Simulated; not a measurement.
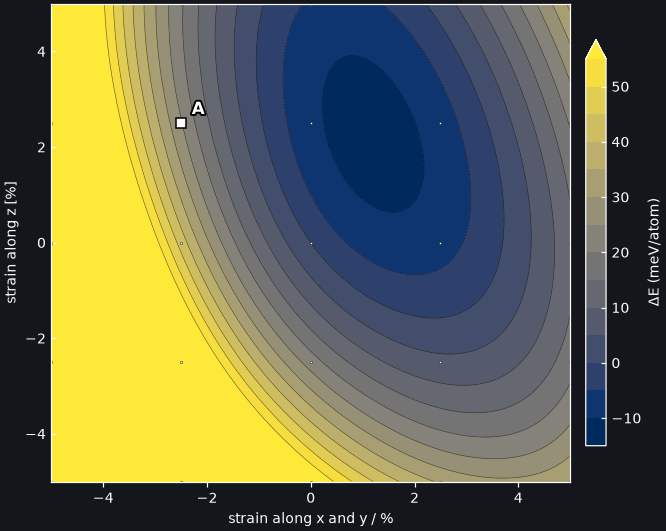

Cu (P6_3/mmc, No. 194; 2 atoms in the cell). 
- The cell is strained homogeneously, by one strain along x and y and another along z, with fractional coordinates fixed (x along [1 0 0], z along [0 0 1] of the conventional cell).
- The first coordinate is: strain along x and y; the second: strain along z.
- The scan uses a 5 × 5 grid.
- All energies are given in meV/atom relative to the unstrained cell.
- The reference cell is the one listed in the database, not relaxed at this level.
- Level of theory: DFT PBE, scalar-relativistic, plane waves, PAW. Settings: cutoff 420 eV, k-mesh 24×24×12 in the order of the run's cell vectors, gaussian smearing 0.15 eV, no spin polarisation.

In the figure: filled contours, dots at the grid points, one colour for all values above the top of the scale, the point A. Between grid points the surface is interpolated.

### Which way does the force act at A, and how strong is it?

A, at strain along x and y = −2.5 %, strain along z = 2.5 %, is not a stationary point. The computed force is 22 meV/atom for each 1 % towards larger values of strain along x and y and 4.3 meV/atom for each 1 % towards larger values of strain along z.
